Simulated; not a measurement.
## Geometry relaxation, with input and output: B5P4 (part 1 of 2)

B5P4 (slab, 9 atoms in the cell), computed with DFT PBE, scalar-relativistic, plane waves, PAW, no spin polarisation.

The structure derives from an entry of the Crystallography Open Database. It belongs to a series of runs on one base structure; here: (1 0 0) slab, atoms relaxed.

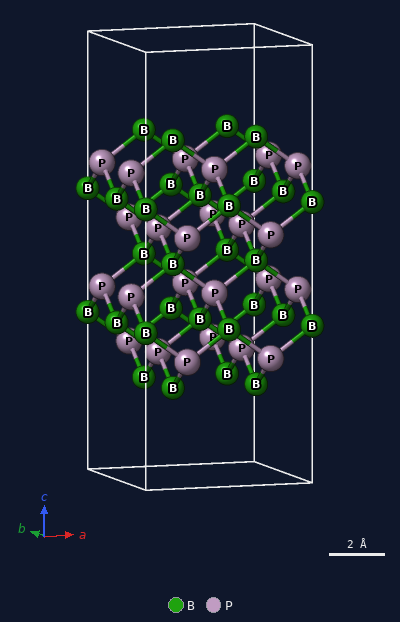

The input geometry (ball-and-stick view of the 2 × 2 repeat of the cell, with the vacuum cut short, seen slightly off an axis). An atom can appear more than once, as a periodic image.

Key numbers:

| quantity | value |
| --- | --- |
| outcome | converged |
| electrons treated | 35 |
| free energy | −3799.3487 eV |
| work function, top face | 5.51 eV |
| work function, bottom face | 5.51 eV |
| Fermi energy | 0.656 eV |
| gap on the k-point mesh | none (metallic) |
| final volume | 249.24 Å³ |
| work function (upper face) | 5.51 eV |
| largest force (length of the vector) at the end | 0.002 eV/Å |
| hardware | 1 thread of Arm Neoverse V1, 24 GiB of memory available, shared host |
| wall time | 1.9 min |
| peak memory | 0.45 GiB |

Remarks:

Warnings of the run: the exchange-correlation potential is rough where the density is thin.

Input:
```yaml
crystal:
  lattice:
    - [3.2161364064, 0.0, 0.0]
    - [0.0, 3.2161364064, 0.0]
    - [0.0, 0.0, 24.0966074486]
  atoms:
    - { symbol: B, position: [0.5, 0.5, 0.3112471337] }
    - { symbol: P, position: [0.5, 0.0, 0.3584353503] }
    - { symbol: B, position: [0.0, 0.0, 0.4056235668] }
    - { symbol: P, position: [0.0, 0.5, 0.4528117834] }
    - { symbol: B, position: [0.5, 0.5, 0.5] }
    - { symbol: P, position: [0.5, 0.0, 0.5471882166] }
    - { symbol: B, position: [0.0, 0.0, 0.5943764332] }
    - { symbol: P, position: [0.0, 0.5, 0.6415646497] }
    - { symbol: B, position: [0.5, 0.5, 0.6887528663] }
basis:
  ecutwfc: 420
kpoints:
  mp_grid: { grid: [8, 8, 1] }
hamiltonian:
  xc: pbe
scf:
  occupations: { method: gaussian, width: 0.05 }
output:
  forces: true
  eigenvalues: true
  write_density: true
  write_potential: true
  elf: true
  volumetric_format: npy
relax:
  adjacent_minimum: "off"
  f_tol: 0.02
  max_steps: 60
efield:
  axis: 3
  dipole_correction: true
  ramp_width: 0.04
```

Launched with:
```bash
dft run input.yaml --threads 1 --pin off --max-ram 2560MiB --backend cpu --events-out ev --progress --plain --runs-dir out
```

Log:
```
Engine: dft, aarch64-unknown-linux-gnu
Pseudopotentials: kind: paw
Pseudopotential: B, paw, valence charge 3, recommended cutoff 420 eV (normal), B.paw
Pseudopotential: P, paw, valence charge 5, recommended cutoff 420 eV (normal), P.paw
Functional definition: PBE
  parameter kappa = 0.804
  parameter beta = 0.06672455060314922
  exchange = pbe_x(kappa = kappa, mu = beta*pi^2/3)
  correlation = pbe_c(beta = beta)
Crystal: 9 atoms, lattice volume = 249.244 Å³
Basis set: ecut = 420 eV, 4849 PW (Γ), exchange–correlation on 48×48×324 points (8 copies of the dense FFT grid, shifted against one another)
Bands: 27, of which v1, the nominal top of the filled ones, is band 18 counted from 1 (17 counted from 0)
Symmetry: 4 space group operations
k-points: 25 of 64
Non-local potential: B, projectors of the file, l = 0: 2, l = 1: 2, l = 2: 1
Non-local potential: P, projectors of the file, l = 0: 2, l = 1: 2, l = 2: 2
PAW form: soft (Blöchl's): semilocal exchange-correlation on the pseudo side does not see the compensation charge
PAW one-centre angular grid: B, 110 points (default); XC on 64 Gauss nodes
PAW one-centre angular grid: P, 110 points (default); XC on 64 Gauss nodes
Initial density: superposition of atomic densities (neutral atoms: chi_scale 0, normalization atom), corrected by the library's trained network
Initial wavefunctions: pseudopotential atomic-orbital guess
Functional: x = pbe(κ = 0.804, μ = 0.2195149727645171), c = pbe(β = 0.06672455060314922)
SCF iter   1: F=—  HF=-3799.003534 eV  |F-HF|=—  |Δ(HF+E_count)|=         —  Δρ=3.91e-3  dr2=1.50e-1  ethr=1.77e-3  p=0.000 e·Å  D=1.33e-13 V/Å  ΔV_dip=-0.00 eV  dr2_dipole=4.60e-8  V_vac-E_F(+/−)=5.83/5.83 eV  ⟨swp⟩=9.3  Hψ=4724  notcnv=0  defer=18
efield: sawtooth ramp at fractional position 0.9800 (placed from the atoms, in the widest stretch of the axis that holds none; the zero of the levels goes with the place), width 0.0400; the density the first Hamiltonian is built on has a dipole p = 0.000 e·Å; the dipole correction subtracts the counter field D = 1.33e-13 V/Å, which shifts the + side's vacuum level by -0.00 eV against the − side's; the planar-averaged density in the ramp window peaks in size at 1.8e-5 e/Å³
preconditioner: auto → LDOS  [metal: Δε(μ)=0.038 eV  Ē_g=9.680 eV  σ=0.050 eV  W_gap=0.41  n_scr=18 (ndim 8)  ℏωp=13.9 eV  f_vac=0.479  D(μ)=7.53/eV (n_scr^D=52)  β→1.0]
SCF iter   2: F=—  HF=-3798.991724 eV  |F-HF|=—  |Δ(HF+E_count)|=   1.18e-2  Δρ=2.15e-3  dr2=6.09e-2  ethr=4.27e-4  p=-0.000 e·Å  D=-7.46e-7 V/Å  ΔV_dip=0.00 eV  dr2_dipole=3.34e-7  V_vac-E_F(+/−)=5.81/5.81 eV  ⟨swp⟩=2.1  Hψ=1021  notcnv=0  defer=79
SCF iter   3: F=—  HF=-3798.993666 eV  |F-HF|=—  |Δ(HF+E_count)|=   1.94e-3  Δρ=1.29e-3  dr2=3.32e-2  ethr=1.74e-4  p=0.000 e·Å  D=2.31e-6 V/Å  ΔV_dip=-0.00 eV  dr2_dipole=2.27e-8  V_vac-E_F(+/−)=5.82/5.82 eV  ⟨swp⟩=1.9  Hψ=638  notcnv=0  defer=82
SCF iter   4: F=—  HF=-3798.990815 eV  |F-HF|=—  |Δ(HF+E_count)|=   2.85e-3  Δρ=6.04e-4  dr2=4.25e-3  ethr=9.50e-5  p=0.000 e·Å  D=7.37e-7 V/Å  ΔV_dip=-0.00 eV  dr2_dipole=1.10e-7  V_vac-E_F(+/−)=5.80/5.80 eV  ⟨swp⟩=1.9  Hψ=622  notcnv=0  defer=82
SCF iter   5: F=—  HF=-3798.990603 eV  |F-HF|=—  |Δ(HF+E_count)|=   2.13e-4  Δρ=2.54e-4  dr2=7.52e-4  ethr=1.22e-5  p=-0.000 e·Å  D=-2.56e-7 V/Å  ΔV_dip=0.00 eV  dr2_dipole=5.02e-8  V_vac-E_F(+/−)=5.81/5.81 eV  ⟨swp⟩=2.0  Hψ=739  notcnv=0  defer=82
SCF iter   6: F=—  HF=-3798.990618 eV  |F-HF|=—  |Δ(HF+E_count)|=   1.54e-5  Δρ=1.11e-4  dr2=1.01e-4  ethr=2.15e-6  p=-0.000 e·Å  D=-2.40e-6 V/Å  ΔV_dip=0.00 eV  dr2_dipole=8.01e-9  V_vac-E_F(+/−)=5.81/5.81 eV  ⟨swp⟩=2.5  Hψ=952  notcnv=0  defer=82
SCF iter   7: F=—  HF=-3798.990647 eV  |F-HF|=—  |Δ(HF+E_count)|=   2.93e-5  Δρ=4.95e-5  dr2=1.59e-5  ethr=2.89e-7  p=-0.000 e·Å  D=-1.58e-6 V/Å  ΔV_dip=0.00 eV  dr2_dipole=8.21e-9  V_vac-E_F(+/−)=5.82/5.82 eV  ⟨swp⟩=2.4  Hψ=1004  notcnv=0  defer=82
iter 8 did not close the SCF: its close was put off until two iterations running show no level that it waits for move by more than its bar (scf_convergence_deferred on its scf_iter line)
SCF iter   8: F=-3798.990657 eV  HF=-3798.990656 eV  |F-HF|=2.96e-7  |Δ(HF+E_count)|=   8.80e-6  Δρ=2.04e-5  dr2=2.82e-6  ethr=2.86e-8  p=-0.000 e·Å  D=-8.14e-7 V/Å  ΔV_dip=0.00 eV  dr2_dipole=1.83e-9  V_vac-E_F(+/−)=5.83/5.83 eV  ⟨swp⟩=20.8  Hψ=7548  notcnv=0
SCF iter   9: F=-3798.990657 eV  HF=-3798.990657 eV  |F-HF|=1.78e-7  |Δ(HF+E_count)|=   1.07e-6  Δρ=9.19e-6  dr2=3.33e-7  ethr=8.05e-9  p=-0.000 e·Å  D=-3.21e-7 V/Å  ΔV_dip=0.00 eV  dr2_dipole=1.41e-10  V_vac-E_F(+/−)=5.83/5.83 eV  ⟨swp⟩=11.4  Hψ=5786  notcnv=0
SCF 1 converged in 9 iterations: F = -3798.990657 eV  dr2 = 3.33e-7
  greatest PAW one-centre occupation: 0.775 electrons in one spin orbital (limit 2), on the P atom at site 3 (counted from 0), in its partial waves of l = 0
relax step   1: F+E_penalty+E_count = -3798.99065746 eV  Δ(F+E_penalty+E_count) = +0.000e0 eV  max|allowed force component| = 1.779e0 eV/Å  Δτ_max = 0.0000 Å  (9 SCF iters, dr2 threshold 1.00e-5 eV, accepted)
Initial density: handed on by an earlier stage of this run
Initial wavefunctions: those handed on with the density
iter 1 solved again at ethr=1.18e-4 eV; its pass at ethr=3.10e-3 eV (dr2=4.15e-2 eV) is discarded
SCF iter   1: F=—  HF=-3799.261751 eV  |F-HF|=—  |Δ(HF+E_count)|=         —  Δρ=3.88e-3  dr2=4.08e-2  ethr=1.18e-4  p=-0.000 e·Å  D=-3.21e-7 V/Å  ΔV_dip=0.00 eV  dr2_dipole=9.69e-11  V_vac-E_F(+/−)=5.78/5.78 eV  ⟨swp⟩=2.3  Hψ=3102  notcnv=0  defer=82
efield: sawtooth ramp at fractional position 0.9800 (handed on by an earlier solve), width 0.0400; the density the first Hamiltonian is built on has a dipole p = -0.000 e·Å; the dipole correction subtracts the counter field D = -3.21e-7 V/Å, which shifts the + side's vacuum level by +0.00 eV against the − side's; the planar-averaged density in the ramp window peaks in size at 8.3e-8 e/Å³
preconditioner: auto → LDOS  [metal: Δε(μ)=0.031 eV  Ē_g=9.821 eV  σ=0.050 eV  W_gap=0.32  n_scr=18 (ndim 8)  ℏωp=13.9 eV  f_vac=0.489  D(μ)=8.31/eV (n_scr^D=62)  β→1.0]
SCF iter   2: F=—  HF=-3799.252849 eV  |F-HF|=—  |Δ(HF+E_count)|=   8.90e-3  Δρ=1.96e-3  dr2=1.10e-2  ethr=1.16e-4  p=-0.000 e·Å  D=-2.28e-7 V/Å  ΔV_dip=0.00 eV  dr2_dipole=6.68e-10  V_vac-E_F(+/−)=5.74/5.74 eV  ⟨swp⟩=2.2  Hψ=1154  notcnv=0  defer=82
SCF iter   3: F=—  HF=-3799.251228 eV  |F-HF|=—  |Δ(HF+E_count)|=   1.62e-3  Δρ=5.83e-4  dr2=2.00e-3  ethr=3.14e-5  p=-0.000 e·Å  D=-2.21e-7 V/Å  ΔV_dip=0.00 eV  dr2_dipole=5.54e-10  V_vac-E_F(+/−)=5.74/5.74 eV  ⟨swp⟩=2.1  Hψ=1034  notcnv=0  defer=82
SCF iter   4: F=—  HF=-3799.251334 eV  |F-HF|=—  |Δ(HF+E_count)|=   1.07e-4  Δρ=2.87e-4  dr2=8.11e-4  ethr=5.72e-6  p=-0.000 e·Å  D=-5.18e-7 V/Å  ΔV_dip=0.00 eV  dr2_dipole=5.48e-9  V_vac-E_F(+/−)=5.72/5.72 eV  ⟨swp⟩=2.5  Hψ=922  notcnv=0  defer=82
SCF iter   5: F=—  HF=-3799.251331 eV  |F-HF|=—  |Δ(HF+E_count)|=   2.94e-6  Δρ=1.15e-4  dr2=2.37e-4  ethr=2.32e-6  p=-0.000 e·Å  D=-7.50e-7 V/Å  ΔV_dip=0.00 eV  dr2_dipole=4.69e-9  V_vac-E_F(+/−)=5.70/5.70 eV  ⟨swp⟩=2.8  Hψ=917  notcnv=0  defer=82
SCF iter   6: F=—  HF=-3799.251318 eV  |F-HF|=—  |Δ(HF+E_count)|=   1.35e-5  Δρ=6.86e-5  dr2=1.13e-4  ethr=6.76e-7  p=-0.000 e·Å  D=-5.88e-7 V/Å  ΔV_dip=0.00 eV  dr2_dipole=3.68e-9  V_vac-E_F(+/−)=5.69/5.69 eV  ⟨swp⟩=2.6  Hψ=1009  notcnv=0  defer=82
SCF iter   7: F=-3799.251299 eV  HF=-3799.251308 eV  |F-HF|=8.86e-6  |Δ(HF+E_count)|=   9.69e-6  Δρ=3.11e-5  dr2=1.27e-5  ethr=2.86e-7  p=-0.000 e·Å  D=-3.82e-7 V/Å  ΔV_dip=0.00 eV  dr2_dipole=2.27e-10  V_vac-E_F(+/−)=5.68/5.68 eV  ⟨swp⟩=21.3  Hψ=7538  notcnv=0
SCF 2 converged in 7 iterations: F = -3799.251299 eV  dr2 = 1.27e-5
relax step   2: F+E_penalty+E_count = -3799.25129938 eV  Δ(F+E_penalty+E_count) = -2.606e-1 eV  max|allowed force component| = 1.095e0 eV/Å  Δτ_max = 0.0988 Å  (7 SCF iters, dr2 threshold 1.00e-4 eV, accepted)
SCF iter   1: F=—  HF=-3799.360484 eV  |F-HF|=—  |Δ(HF+E_count)|=         —  Δρ=3.75e-3  dr2=4.16e-2  ethr=6.79e-4  p=-0.000 e·Å  D=-3.82e-7 V/Å  ΔV_dip=0.00 eV  dr2_dipole=6.64e-9  V_vac-E_F(+/−)=5.64/5.64 eV  ⟨swp⟩=4.7  Hψ=2089  notcnv=0  defer=80
efield: sawtooth ramp at fractional position 0.9800 (handed on by an earlier solve), width 0.0400; the density the first Hamiltonian is built on has a dipole p = -0.000 e·Å; the dipole correction subtracts the counter field D = -3.82e-7 V/Å, which shifts the + side's vacuum level by +0.00 eV against the − side's; the planar-averaged density in the ramp window peaks in size at 2.0e-7 e/Å³
preconditioner: auto → LDOS  [metal: Δε(μ)=0.042 eV  Ē_g=9.878 eV  σ=0.050 eV  W_gap=0.44  n_scr=18 (ndim 8)  ℏωp=13.9 eV  f_vac=0.494  D(μ)=8.59/eV (n_scr^D=62)  β→1.0]
SCF iter   2: F=—  HF=-3799.347703 eV  |F-HF|=—  |Δ(HF+E_count)|=   1.28e-2  Δρ=1.98e-3  dr2=9.29e-3  ethr=1.19e-4  p=0.000 e·Å  D=2.56e-7 V/Å  ΔV_dip=-0.00 eV  dr2_dipole=5.31e-9  V_vac-E_F(+/−)=5.57/5.57 eV  ⟨swp⟩=2.2  Hψ=1398  notcnv=0  defer=80
SCF iter   3: F=—  HF=-3799.346991 eV  |F-HF|=—  |Δ(HF+E_count)|=   7.12e-4  Δρ=6.34e-4  dr2=1.68e-3  ethr=2.65e-5  p=-0.000 e·Å  D=-1.48e-7 V/Å  ΔV_dip=0.00 eV  dr2_dipole=9.07e-10  V_vac-E_F(+/−)=5.56/5.56 eV  ⟨swp⟩=2.0  Hψ=989  notcnv=0  defer=80
SCF iter   4: F=—  HF=-3799.347026 eV  |F-HF|=—  |Δ(HF+E_count)|=   3.44e-5  Δρ=2.65e-4  dr2=3.44e-4  ethr=4.80e-6  p=0.000 e·Å  D=3.09e-7 V/Å  ΔV_dip=-0.00 eV  dr2_dipole=9.54e-10  V_vac-E_F(+/−)=5.53/5.53 eV  ⟨swp⟩=2.6  Hψ=1018  notcnv=0  defer=80
SCF iter   5: F=—  HF=-3799.347052 eV  |F-HF|=—  |Δ(HF+E_count)|=   2.61e-5  Δρ=7.89e-5  dr2=1.02e-4  ethr=9.84e-7  p=-0.000 e·Å  D=-1.47e-7 V/Å  ΔV_dip=0.00 eV  dr2_dipole=1.57e-9  V_vac-E_F(+/−)=5.51/5.51 eV  ⟨swp⟩=2.4  Hψ=998  notcnv=0  defer=80
SCF iter   6: F=-3799.347027 eV  HF=-3799.347050 eV  |F-HF|=2.27e-5  |Δ(HF+E_count)|=   2.14e-6  Δρ=5.04e-5  dr2=2.96e-5  ethr=2.14e-7  p=-0.000 e·Å  D=-8.31e-9 V/Å  ΔV_dip=0.00 eV  dr2_dipole=6.40e-11  V_vac-E_F(+/−)=5.50/5.50 eV  ⟨swp⟩=21.4  Hψ=7651  notcnv=0
SCF 3 converged in 6 iterations: F = -3799.347027 eV  dr2 = 2.96e-5
  greatest PAW one-centre occupation: 0.775 electrons in one spin orbital (limit 2), on the P atom at site 7 (counted from 0), in its partial waves of l = 0
relax step   3: F+E_penalty+E_count = -3799.34702689 eV  Δ(F+E_penalty+E_count) = -9.573e-2 eV  max|allowed force component| = 1.402e-1 eV/Å  Δτ_max = 0.0664 Å  (6 SCF iters, dr2 threshold 7.49e-5 eV, accepted)
SCF iter   1: F=—  HF=-3799.348999 eV  |F-HF|=—  |Δ(HF+E_count)|=         —  Δρ=1.30e-3  dr2=4.29e-3  ethr=1.16e-4  p=-0.000 e·Å  D=-8.31e-9 V/Å  ΔV_dip=0.00 eV  dr2_dipole=1.59e-11  V_vac-E_F(+/−)=5.50/5.50 eV  ⟨swp⟩=3.5  Hψ=1841  notcnv=0  defer=76
efield: sawtooth ramp at fractional position 0.9800 (handed on by an earlier solve), width 0.0400; the density the first Hamiltonian is built on has a dipole p = -0.000 e·Å; the dipole correction subtracts the counter field D = -8.31e-9 V/Å, which shifts the + side's vacuum level by +0.00 eV against the − side's; the planar-averaged density in the ramp window peaks in size at 2.7e-7 e/Å³
preconditioner: auto → LDOS  [insulator: Δε(μ)=0.050 eV  Ē_g=9.883 eV  σ=0.050 eV  W_gap=0.51  n_scr=18 (ndim 8)  ℏωp=13.9 eV  f_vac=0.495  D(μ)=8.35/eV (n_scr^D=62)  ε∞_Penn≈3.0  β→1.0]
SCF iter   2: F=—  HF=-3799.348253 eV  |F-HF|=—  |Δ(HF+E_count)|=   7.46e-4  Δρ=4.26e-4  dr2=7.17e-4  ethr=1.23e-5  p=-0.000 e·Å  D=-2.79e-7 V/Å  ΔV_dip=0.00 eV  dr2_dipole=1.72e-11  V_vac-E_F(+/−)=5.51/5.51 eV  ⟨swp⟩=2.7  Hψ=1263  notcnv=0  defer=76
SCF iter   3: F=—  HF=-3799.348286 eV  |F-HF|=—  |Δ(HF+E_count)|=   3.28e-5  Δρ=2.30e-4  dr2=4.85e-4  ethr=2.05e-6  p=-0.000 e·Å  D=-2.27e-7 V/Å  ΔV_dip=0.00 eV  dr2_dipole=7.15e-11  V_vac-E_F(+/−)=5.51/5.51 eV  ⟨swp⟩=2.2  Hψ=952  notcnv=0  defer=76
SCF iter   4: F=—  HF=-3799.348272 eV  |F-HF|=—  |Δ(HF+E_count)|=   1.34e-5  Δρ=1.46e-4  dr2=2.51e-4  ethr=1.39e-6  p=-0.000 e·Å  D=-2.45e-7 V/Å  ΔV_dip=0.00 eV  dr2_dipole=6.15e-11  V_vac-E_F(+/−)=5.51/5.51 eV  ⟨swp⟩=1.0  Hψ=598  notcnv=0  defer=76
SCF iter   5: F=—  HF=-3799.348252 eV  |F-HF|=—  |Δ(HF+E_count)|=   2.08e-5  Δρ=5.06e-5  dr2=7.13e-5  ethr=7.17e-7  p=-0.000 e·Å  D=-6.94e-8 V/Å  ΔV_dip=0.00 eV  dr2_dipole=1.01e-10  V_vac-E_F(+/−)=5.52/5.52 eV  ⟨swp⟩=1.8  Hψ=826  notcnv=0  defer=76
SCF iter   6: F=—  HF=-3799.348247 eV  |F-HF|=—  |Δ(HF+E_count)|=   4.75e-6  Δρ=1.56e-5  dr2=7.05e-6  ethr=2.04e-7  p=-0.000 e·Å  D=-6.64e-8 V/Å  ΔV_dip=0.00 eV  dr2_dipole=1.93e-10  V_vac-E_F(+/−)=5.51/5.51 eV  ⟨swp⟩=1.2  Hψ=620  notcnv=0  defer=76
SCF iter   7: F=-3799.348246 eV  HF=-3799.348246 eV  |F-HF|=8.99e-8  |Δ(HF+E_count)|=   3.71e-7  Δρ=6.49e-6  dr2=2.54e-7  ethr=3.51e-9  p=-0.000 e·Å  D=-7.78e-8 V/Å  ΔV_dip=0.00 eV  dr2_dipole=3.28e-10  V_vac-E_F(+/−)=5.51/5.51 eV  ⟨swp⟩=18.2  Hψ=6945  notcnv=0
SCF 4 converged in 7 iterations: F = -3799.348246 eV  dr2 = 2.54e-7
  greatest PAW one-centre occupation: 0.776 electrons in one spin orbital (limit 2), on the P atom at site 1 (counted from 0), in its partial waves of l = 0
relax step   4: F+E_penalty+E_count = -3799.34824650 eV  Δ(F+E_penalty+E_count) = -1.220e-3 eV  max|allowed force component| = 8.918e-2 eV/Å  Δτ_max = 0.0170 Å  (7 SCF iters, dr2 threshold 1.23e-6 eV, accepted)
SCF iter   1: F=—  HF=-3799.348746 eV  |F-HF|=—  |Δ(HF+E_count)|=         —  Δρ=4.43e-4  dr2=5.43e-4  ethr=1.55e-5  p=-0.000 e·Å  D=-7.78e-8 V/Å  ΔV_dip=0.00 eV  dr2_dipole=5.17e-10  V_vac-E_F(+/−)=5.51/5.51 eV  ⟨swp⟩=2.0  Hψ=1669  notcnv=0  defer=81
efield: sawtooth ramp at fractional position 0.9800 (handed on by an earlier solve), width 0.0400; the density the first Hamiltonian is built on has a dipole p = -0.000 e·Å; the dipole correction subtracts the counter field D = -7.78e-8 V/Å, which shifts the + side's vacuum level by +0.00 eV against the − side's; the planar-averaged density in the ramp window peaks in size at 2.8e-7 e/Å³
preconditioner: auto → LDOS  [insulator: Δε(μ)=0.051 eV  Ē_g=9.873 eV  σ=0.050 eV  W_gap=0.53  n_scr=18 (ndim 8)  ℏωp=13.9 eV  f_vac=0.495  D(μ)=8.59/eV (n_scr^D=62)  ε∞_Penn≈3.0  β→1.0]
SCF iter   2: F=—  HF=-3799.348647 eV  |F-HF|=—  |Δ(HF+E_count)|=   9.95e-5  Δρ=1.53e-4  dr2=9.45e-5  ethr=1.55e-6  p=-0.000 e·Å  D=-8.11e-9 V/Å  ΔV_dip=0.00 eV  dr2_dipole=2.49e-11  V_vac-E_F(+/−)=5.51/5.51 eV  ⟨swp⟩=2.5  Hψ=1253  notcnv=0  defer=81
SCF iter   3: F=—  HF=-3799.348731 eV  |F-HF|=—  |Δ(HF+E_count)|=   8.39e-5  Δρ=7.98e-5  dr2=6.17e-5  ethr=2.70e-7  p=-0.000 e·Å  D=-2.73e-8 V/Å  ΔV_dip=0.00 eV  dr2_dipole=3.72e-13  V_vac-E_F(+/−)=5.51/5.51 eV  ⟨swp⟩=2.0  Hψ=922  notcnv=0  defer=81
SCF iter   4: F=—  HF=-3799.348731 eV  |F-HF|=—  |Δ(HF+E_count)|=   6.56e-7  Δρ=5.82e-5  dr2=3.63e-5  ethr=1.76e-7  p=-0.000 e·Å  D=-5.21e-8 V/Å  ΔV_dip=0.00 eV  dr2_dipole=1.03e-11  V_vac-E_F(+/−)=5.51/5.51 eV  ⟨swp⟩=1.0  Hψ=594  notcnv=0  defer=81
SCF iter   5: F=—  HF=-3799.348729 eV  |F-HF|=—  |Δ(HF+E_count)|=   2.86e-6  Δρ=2.00e-5  dr2=9.62e-6  ethr=1.04e-7  p=-0.000 e·Å  D=-3.81e-8 V/Å  ΔV_dip=0.00 eV  dr2_dipole=2.80e-12  V_vac-E_F(+/−)=5.51/5.51 eV  ⟨swp⟩=1.8  Hψ=796  notcnv=0  defer=81
SCF iter   6: F=—  HF=-3799.348728 eV  |F-HF|=—  |Δ(HF+E_count)|=   5.30e-7  Δρ=4.98e-6  dr2=1.08e-6  ethr=2.75e-8  p=-0.000 e·Å  D=-5.21e-8 V/Å  ΔV_dip=0.00 eV  dr2_dipole=1.56e-11  V_vac-E_F(+/−)=5.51/5.51 eV  ⟨swp⟩=1.7  Hψ=666  notcnv=0  defer=81
SCF iter   7: F=-3799.348728 eV  HF=-3799.348728 eV  |F-HF|=1.86e-8  |Δ(HF+E_count)|=   5.75e-8  Δρ=2.19e-6  dr2=2.34e-8  ethr=1.42e-9  p=-0.000 e·Å  D=-5.19e-8 V/Å  ΔV_dip=0.00 eV  dr2_dipole=1.17e-11  V_vac-E_F(+/−)=5.51/5.51 eV  ⟨swp⟩=17.3  Hψ=6147  notcnv=0
SCF 5 converged in 7 iterations: F = -3799.348728 eV  dr2 = 2.34e-8
  greatest PAW one-centre occupation: 0.776 electrons in one spin orbital (limit 2), on the P atom at site 7 (counted from 0), in its partial waves of l = 0
relax step   5: F+E_penalty+E_count = -3799.34872807 eV  Δ(F+E_penalty+E_count) = -4.816e-4 eV  max|allowed force component| = 2.429e-3 eV/Å  Δτ_max = 0.0061 Å  (7 SCF iters, dr2 threshold 4.97e-7 eV, accepted)
iter 1 solved again at ethr=6.61e-11 eV; its pass at ethr=3.10e-3 eV (dr2=2.31e-8 eV) is discarded
SCF iter   1: F=—  HF=-3799.348719 eV  |F-HF|=—  |Δ(HF+E_count)|=         —  Δρ=2.19e-6  dr2=2.31e-8  ethr=6.61e-11  p=-0.000 e·Å  D=-5.19e-8 V/Å  ΔV_dip=0.00 eV  dr2_dipole=1.17e-11  V_vac-E_F(+/−)=5.51/5.51 eV  ⟨swp⟩=1.0  Hψ=1950  notcnv=0
efield: sawtooth ramp at fractional position 0.9800 (handed on by an earlier solve), width 0.0400; the density the first Hamiltonian is built on has a dipole p = -0.000 e·Å; the dipole correction subtracts the counter field D = -5.19e-8 V/Å, which shifts the + side's vacuum level by +0.00 eV against the − side's; the planar-averaged density in the ramp window peaks in size at 2.6e-7 e/Å³
preconditioner: auto → LDOS  [insulator: Δε(μ)=0.050 eV  Ē_g=9.874 eV  σ=0.050 eV  W_gap=0.52  n_scr=18 (ndim 8)  ℏωp=13.9 eV  f_vac=0.495  D(μ)=8.54/eV (n_scr^D=62)  ε∞_Penn≈3.0  β→1.0]
SCF iter   2: F=-3799.348728 eV  HF=-3799.348728 eV  |F-HF|=1.12e-8  |Δ(HF+E_count)|=   9.37e-6  Δρ=1.51e-6  dr2=8.91e-9  ethr=6.59e-11  p=-0.000 e·Å  D=-3.41e-8 V/Å  ΔV_dip=0.00 eV  dr2_dipole=3.63e-12  V_vac-E_F(+/−)=5.51/5.51 eV  ⟨swp⟩=10.2  Hψ=4576  notcnv=0
SCF 6 converged in 2 iterations: F = -3799.348728 eV  dr2 = 8.91e-9
relax step   6: F+E_penalty+E_count = -3799.34872807 eV  Δ(F+E_penalty+E_count) = -5.201e-9 eV  max|allowed force component| = 2.413e-3 eV/Å  Δτ_max = 0.0000 Å  (2 SCF iters, accepted)
```
